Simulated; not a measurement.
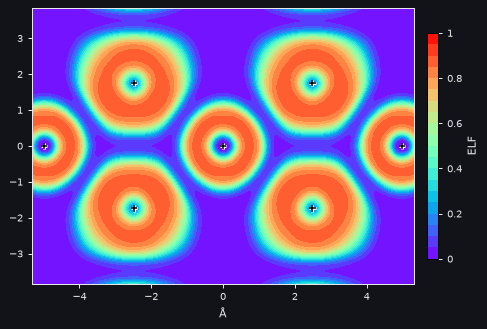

The ELF on a plane through atoms (crosses mark nuclei in the plane).

Method: DFT, LDA, PAW with the program's default frozen-core files, scalar-relativistic.

Candidates:
A. Ba2N, a = 3.96 Å, b = 3.99 Å, c = 7.67 Å, α = 89.24°, β = 75.38°, γ = 60.87°. Space group P-1; changed on purpose from its base cell (equal xy, yz and zx shear strains of +2 %, PAW files); computed without spin polarisation.
B. ZrOs, a = 4.64 Å, b = 4.64 Å, c = 5.60 Å, α = 90.00°, β = 90.00°, γ = 120.00°. Space group R-3m; changed on purpose from its base cell (equal xy, yz and zx shear strains of -1 %, PAW files); computed pressure about −7 GPa in this cell; computed without spin polarisation.
C. SrCl2, a = 4.98 Å, b = 4.98 Å, c = 6.97 Å, α = 90.00°, β = 90.00°, γ = 90.00°. Space group I4/mmm; changed on purpose from its base cell (equal xx and yy strain of +1 %, PAW files); computed pressure about −3 GPa in this cell.

### Which system is this?

Candidate C: SrCl2 on the (010) plane of the conventional cell, which holds Sr and Cl. Sr–Cl (3.04 Å): the ELF peaks at about 0.90 in the valence shell of Cl, 0.8 Å from its nucleus, and drops to about 0.05 between the two atoms: an ionic contact with no shared pair.

Timing: 3 timed runs behind this (inputs of 2 to 3 atoms) needed 6.8 to 55 s of wall time each, on one thread of Arm Neoverse V1. Launch command of the longest: `dft run input.yaml --threads 1 --pin off --max-ram 4096MiB --backend cpu --events-out ev --progress --plain --runs-dir out`. The hosts were shared with other jobs. The program was a development build.
